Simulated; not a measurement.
**Two runs on In**

System: In (3 atoms in the cell).
Method of the first run: DFT PBE, scalar-relativistic, plane waves, PAW, no spin polarisation.

The structure was made by swapping elements on the sites of another compound; it need not be a known phase. Text and figures count atoms from 1; the logs count them from 0 in places.

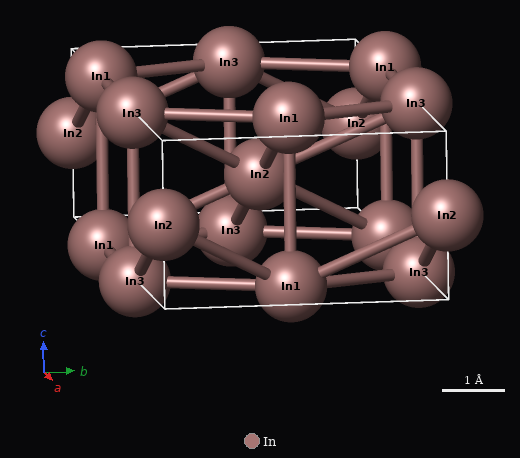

Figure 1. The structure as given in the input (ball-and-stick view of the cell 2 times as large as that of the calculation, set on its symmetry axes, seen slightly off an axis; atoms are numbered from 1 in the order of the input).

**The input, the first run**
```yaml
crystal:
  lattice:
    - [4.1575826995, -2.3484688485, -0.1601421035]
    - [4.1575826995, 2.3484688485, -0.1601421035]
    - [-0.1196671857, 0.0, 2.7545099547]
  atoms:
    - { symbol: In, position: [0.3284157358, 0.3284157358, 1.0138364355] }
    - { symbol: In, position: [0.0, 0.0, 0.5] }
    - { symbol: In, position: [0.6715842642, 0.6715842642, -0.0138364355] }
basis:
  ecutwfc: 420
kpoints:
  mp_grid: { grid: [4, 4, 6] }
hamiltonian:
  xc: pbe
scf:
  occupations: { method: gaussian, width: 0.1 }
output:
  forces: true
  stress: true
  eigenvalues: true
```

Launched with:
```bash
dft run input.yaml --threads 1 --pin off --max-ram 1331MiB --backend cpu --events-out ev --progress --plain --runs-dir out
```

Hardware: 1 thread of an Arm (aarch64) CPU, shared host.

**Output, shortened to warnings, some set-up lines, iterations and results (the first run)**
```
Basis set: ecut = 420 eV, 1041 PW (Γ), exchange–correlation on 64×64×40 points (8 copies of the dense FFT grid, shifted against one another)
Symmetry: 4 space group operations
k-points: 34 of 96
Initial density: superposition of atomic densities (neutral atoms: chi_scale 0, normalization atom), corrected by the library's trained network
[...]
SCF iter   1: F=—  HF=-16790.480799 eV  |F-HF|=—  |Δ(HF+E_count)|=         —  Δρ=2.20e-3  dr2=1.93e-3  ethr=1.77e-3  ⟨swp⟩=6.3  Hψ=4147  notcnv=0
SCF iter   2: F=—  HF=-16790.479784 eV  |F-HF|=—  |Δ(HF+E_count)|=   1.02e-3  Δρ=1.32e-3  dr2=7.25e-4  ethr=4.95e-6  ⟨swp⟩=2.3  Hψ=1699  notcnv=0
SCF iter   3: F=—  HF=-16790.479768 eV  |F-HF|=—  |Δ(HF+E_count)|=   1.62e-5  Δρ=4.68e-4  dr2=1.38e-4  ethr=1.86e-6  ⟨swp⟩=2.0  Hψ=964  notcnv=0
SCF iter   4: F=—  HF=-16790.479714 eV  |F-HF|=—  |Δ(HF+E_count)|=   5.40e-5  Δρ=1.11e-4  dr2=1.10e-5  ethr=3.55e-7  ⟨swp⟩=2.0  Hψ=1471  notcnv=0
SCF iter   5: F=—  HF=-16790.479709 eV  |F-HF|=—  |Δ(HF+E_count)|=   5.12e-6  Δρ=2.75e-5  dr2=4.48e-7  ethr=2.82e-8  ⟨swp⟩=2.0  Hψ=1378  notcnv=0
SCF iter   6: F=-16790.479709 eV  HF=-16790.479709 eV  |F-HF|=2.80e-8  |Δ(HF+E_count)|=   9.21e-8  Δρ=1.22e-5  dr2=4.18e-8  ethr=2.56e-10  ⟨swp⟩=6.8  Hψ=3885  notcnv=0
SCF 1 converged in 6 iterations: F = -16790.479709 eV  dr2 = 4.18e-8
SCF converged after 6 iterations
Free energy (F): -16790.479709 eV
Harris-Foulkes:  -16790.479709 eV  (|F-HF|=2.80e-8)
Internal energy: -16790.476180 eV  (E = F + TS)
E sigma→0 (E₀):  -16790.477944 eV
Entropy (-TS):   -0.003529 eV (-1.176 meV/atom)
Fermi energy:    17.012340 eV
--- Per-component energies (eV) ---
  E_band       = 154.281559
  E_kinetic    = 745.058740
  E_local      = -2518.523371  (includes V_loc(G=0)·N_el)
  E_nonlocal   = 1100.040235
  E_hartree    = 1019.624517
  E_xc         = -657.105685
  E_vxc        = -312.470992  (∫ρ·V_xc dr)
  E_paw        = -12458.035848  (= ΣΔE_a)
  E_vpaw       = -899.081961  (= ΣTr[D̂ρ^β])
  E_aug_tail   = 0.000077  (compensation charges beyond the density's cutoff)
  E_ewald      = -4021.534845
  E_smearing   = -0.003529  (= −TS)
  E_closure    = -0.000000  (closes the sum)
  Σ components = -16790.479709   (vs F -16790.479709, Δ=0.00e0)
--- Forces (eV/Å), atoms counted from 1 ---
  atom   1  In     0.86799178    -0.00000000     0.02090451
  atom   2  In    -0.00000000     0.00000000     0.00000000
  atom   3  In    -0.86799178     0.00000000    -0.02090451
  max |Σ_I F_I| component: 0.00e0 eV/Å
--- Stress (GPa, compression-positive) ---
       43.800245       0.000000      -1.169312
        0.000000      44.724734      -0.000000
       -1.169312      -0.000000      56.897479
  P = ⅓ Tr σ = 48.4742 GPa (484.742 kbar)
```

The second run used a changed input.

**The two runs side by side**

```tsv
quantity	the first run	the second run
outcome	converged	converged
free energy per atom (eV)	−5596.8266	−5596.8556
energy per atom, smearing taken to zero (eV)	−5596.8260	−5596.8548
gap on the mesh (eV)	0.00	0.00
pressure (GPa)	48.47	48.58
largest force (eV/Å)	0.868	0.898
SCF iterations	6	6
irreducible k-points	34	447
plane waves at Γ	1041	1041
wall time (shared host)	3 s	45 s
```

Which change of the input explains these differences?

The change (lines with − go, lines with + come):
```diff
-  mp_grid: { grid: [4, 4, 6] }
+  mp_grid: { grid: [10, 10, 16] }
+  populations: true
```

The free energy of the second run is 29.0 meV per atom lower, which measures how much it depends on this numerical setting. The largest force goes from 0.868 to 0.898 eV/Å. The number of SCF iterations is the same. The irreducible k-points go from 34 to 447.

**Output, shortened to warnings, some set-up lines, iterations and results (the second run)**
```
Basis set: ecut = 420 eV, 1041 PW (Γ), exchange–correlation on 64×64×40 points (8 copies of the dense FFT grid, shifted against one another)
Symmetry: 4 space group operations
k-points: 447 of 1600
Initial density: superposition of atomic densities (neutral atoms: chi_scale 0, normalization atom), corrected by the library's trained network
[...]
SCF iter   1: F=—  HF=-16790.567754 eV  |F-HF|=—  |Δ(HF+E_count)|=         —  Δρ=1.95e-3  dr2=1.59e-3  ethr=1.77e-3  ⟨swp⟩=6.2  Hψ=54287  notcnv=0
SCF iter   2: F=—  HF=-16790.566694 eV  |F-HF|=—  |Δ(HF+E_count)|=   1.06e-3  Δρ=1.27e-3  dr2=5.97e-4  ethr=4.07e-6  ⟨swp⟩=2.3  Hψ=22951  notcnv=0
SCF iter   3: F=—  HF=-16790.566763 eV  |F-HF|=—  |Δ(HF+E_count)|=   6.87e-5  Δρ=4.56e-4  dr2=1.42e-4  ethr=1.53e-6  ⟨swp⟩=2.0  Hψ=12402  notcnv=0
SCF iter   4: F=—  HF=-16790.566709 eV  |F-HF|=—  |Δ(HF+E_count)|=   5.41e-5  Δρ=1.16e-4  dr2=1.17e-5  ethr=3.63e-7  ⟨swp⟩=2.0  Hψ=19274  notcnv=0
SCF iter   5: F=—  HF=-16790.566706 eV  |F-HF|=—  |Δ(HF+E_count)|=   2.83e-6  Δρ=3.10e-5  dr2=6.64e-7  ethr=2.99e-8  ⟨swp⟩=2.0  Hψ=18121  notcnv=0
SCF iter   6: F=-16790.566706 eV  HF=-16790.566706 eV  |F-HF|=5.88e-8  |Δ(HF+E_count)|=   1.84e-7  Δρ=1.38e-5  dr2=6.80e-8  ethr=2.56e-10  ⟨swp⟩=7.2  Hψ=52138  notcnv=0
SCF 1 converged in 6 iterations: F = -16790.566706 eV  dr2 = 6.80e-8
SCF converged after 6 iterations
Free energy (F): -16790.566706 eV
Harris-Foulkes:  -16790.566706 eV  (|F-HF|=5.88e-8)
Internal energy: -16790.561930 eV  (E = F + TS)
E sigma→0 (E₀):  -16790.564318 eV
Entropy (-TS):   -0.004775 eV (-1.592 meV/atom)
Fermi energy:    16.903176 eV
--- Per-component energies (eV) ---
  E_band       = 154.347169
  E_kinetic    = 744.990438
  E_local      = -2518.540470  (includes V_loc(G=0)·N_el)
  E_nonlocal   = 1099.873228
  E_hartree    = 1019.595543
  E_xc         = -657.292380
  E_vxc        = -312.686344  (∫ρ·V_xc dr)
  E_paw        = -12457.653522  (= ΣΔE_a)
  E_vpaw       = -898.492393  (= ΣTr[D̂ρ^β])
  E_aug_tail   = 0.000077  (compensation charges beyond the density's cutoff)
  E_ewald      = -4021.534845
  E_smearing   = -0.004775  (= −TS)
  E_closure    = -0.000000  (closes the sum)
  Σ components = -16790.566706   (vs F -16790.566706, Δ=0.00e0)
--- Forces (eV/Å), atoms counted from 1 ---
  atom   1  In     0.89807573    -0.00000000     0.01260766
  atom   2  In     0.00000000     0.00000000     0.00000000
  atom   3  In    -0.89807573     0.00000000    -0.01260766
  max |Σ_I F_I| component: 1.73e-18 eV/Å
--- Stress (GPa, compression-positive) ---
       44.964494       0.000000       0.020187
        0.000000      50.449289      -0.000000
        0.020187      -0.000000      50.320542
  P = ⅓ Tr σ = 48.5781 GPa (485.781 kbar)
--- Löwdin populations: 3 sites ---
  site symbol       q [e]
     0     In     13.0006
     1     In     12.9119
     2     In     13.0006
  spilling = 0.002229 (of n_electrons = 39.000000)
```

For the first run: The cell is under a pressure of 48 GPa at this level, so it is not at its volume of zero pressure. For the second run: The cell is under a pressure of 49 GPa at this level, so it is not at its volume of zero pressure.
